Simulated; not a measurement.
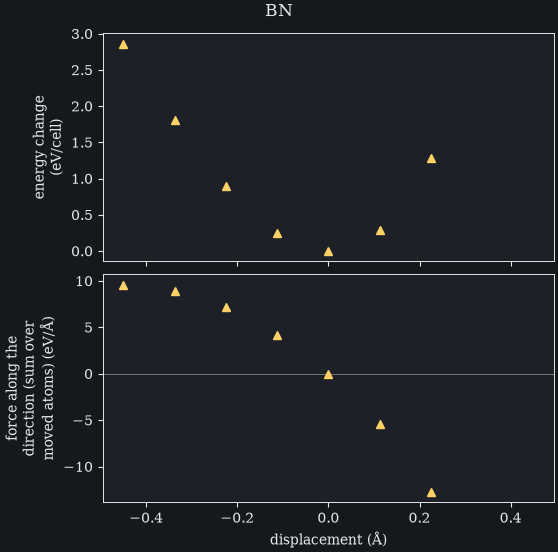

The plot gives the computed energy change and force along the direction (sum over moved atoms) against displacement for BN, space group P6_3/mmc (No. 194).

Starting cell:
```
CELL_PARAMETERS angstrom
2.50098 0.00000 0.00000
-1.25049 2.16591 0.00000
0.00000 0.00000 6.87416
ATOMIC_POSITIONS crystal
B 0.33333 0.66667 0.25000
B 0.66667 0.33333 0.75000
N 0.33333 0.66667 0.75000
N 0.66667 0.33333 0.25000
```

Computed with an electronic-structure code: one atom of a crystal moved along a line, all else fixed, by plane-wave density functional theory with PAW datasets, free energies less that of the undisturbed cell; scalar-relativistic. Level: r2SCAN, no spin polarisation.

- wave cutoff: 500 eV
- k mesh: 12×12×4
- occupations: Gaussian
- smearing width: 0.05 eV
- k shift: (0, 0, 0) (mesh steps)
- start: relaxed
- moved atom: 3
- direction: (0.7071, −0.7071, 0) (Cartesian unit vector)

The points at displacement 0.3375 Å, 0.3938 Å and 0.4500 Å are left out of the plot. What values does the calculation give there?

```
displacement (Å)  energy change (eV/cell)  force along the direction (sum over moved atoms) (eV/Å)
          0.3375                     3.30                                                    -23.9
          0.3938                     4.86                                                    -32.0
          0.4500                     6.94                                                    -42.5
```

Caveats: atoms far too close at some points of the scan.

Time and hardware: 10 of the runs behind this (r2SCAN single point; inputs of 4 atoms) needed 2.9 to 17 s of wall time each (median 13 s), on one thread of Intel Xeon Platinum 8488C (Sapphire Rapids). Launch command: `dft run input.yaml --threads 1 --pin off --max-ram 2560MiB --backend cpu --events-out ev --progress --plain --runs-dir out`. The hosts were shared, and the program was a development build.
